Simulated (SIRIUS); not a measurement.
Consider NbIr.

The calculation's input:

```
{
  "control": {
    "processing_unit": "cpu",
    "std_evp_solver_name": "lapack",
    "gen_evp_solver_name": "lapack",
    "verbosity": 2,
    "print_forces": true,
    "ortho_rf": true,
    "use_second_variation": true,
    "rmt_max": 3.0,
    "num_bands_to_print": 24,
    "save_wf": true
  },
  "parameters": {
    "electronic_structure_method": "full_potential_lapwlo",
    "xc_functionals": ["XC_GGA_X_PBE", "XC_GGA_C_PBE"],
    "core_relativity": "dirac",
    "valence_relativity": "iora",
    "num_fv_states": 33,
    "smearing": "fermi_dirac",
    "smearing_width": 0.0018374661,
    "pw_cutoff": 20,
    "gk_cutoff": 3.61,
    "lmax_apw": 11,
    "lmax_rho": 8,
    "lmax_pot": 8,
    "num_mag_dims": 0,
    "auto_rmt": 0,
    "ngridk": [9, 9, 7],
    "shiftk": [0, 0, 0],
    "num_dft_iter": 80,
    "energy_tol": 1e-07,
    "density_tol": 1e-05,
    "use_symmetry": true
  },
  "settings": {"tol_ne": 1e-10},
  "iterative_solver": {"type": "exact"},
  "mixer": {"type": "anderson", "beta": 0.5, "max_history": 8},
  "unit_cell": {
    "lattice_vectors": [[5.3863760122, 0.0, 0.0], [0.0, 5.3863760122, 0.0], [0.0, 0.0, 7.2962325672]],
    "atom_types": ["Ir", "Nb"],
    "atom_files": {"Ir": "Ir.json", "Nb": "Nb.json"},
    "atoms": {"Ir": [[0.002112, -0.002984, -0.001083]], "Nb": [[0.500366, 0.511145, 0.49203]]}
  }
}
```

Run with:

```sh
OMP_NUM_THREADS=1 sirius.scf --input=sirius_start.json --output=start.json
OMP_NUM_THREADS=1 sirius.scf --input=sirius.json --output=output.json --task=1
```

Below, planes, directions and counts refer to the conventional cell (a = 2.85 Å, b = 2.85 Å, c = 3.86 Å, α = 90.00°, β = 90.00°, γ = 90.00°).

Space group Pm (the symbol depends on the tolerance); not relaxed (largest force 0.3 eV/Å).

Level of theory: Kohn-Sham DFT of a periodic cell, PBE, all-electron FP-LAPW in SIRIUS.

Q: Predict the electron density between the atoms.

A: Nb–Ir (2.75 Å): ρ is about 0.39 e/Å³ halfway.
Ir–Ir (2.85 Å): ρ is about 0.38 e/Å³ halfway.
Nb–Nb (2.85 Å): ρ at the midpoint is about 0.3 e/Å³.
Nb–Ir (2.79 Å): the density is about 0.36 e/Å³ at the midpoint.

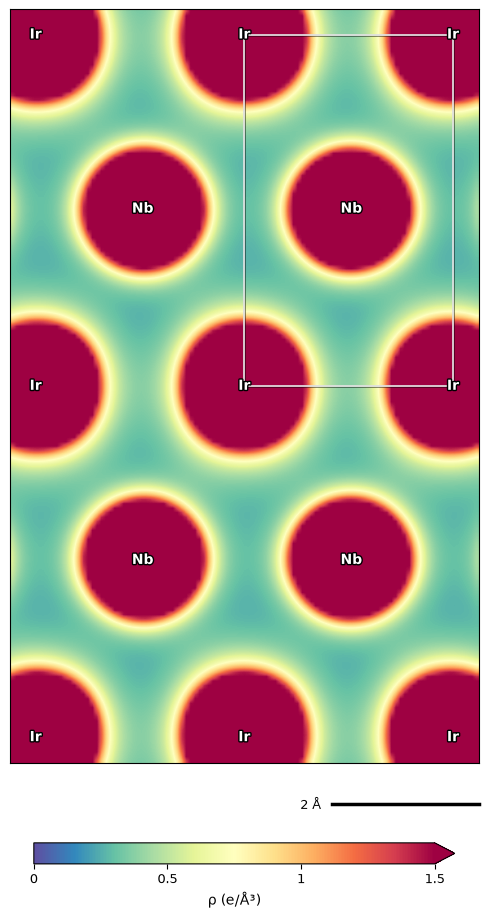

Computed electron density on the (011) plane of the conventional cell. 

Cost: the PBE single point behind this (2 atoms in its input) took 5.1 min (wall time) on one thread of Arm Neoverse V1. The host was shared with other jobs, which can slow a run.
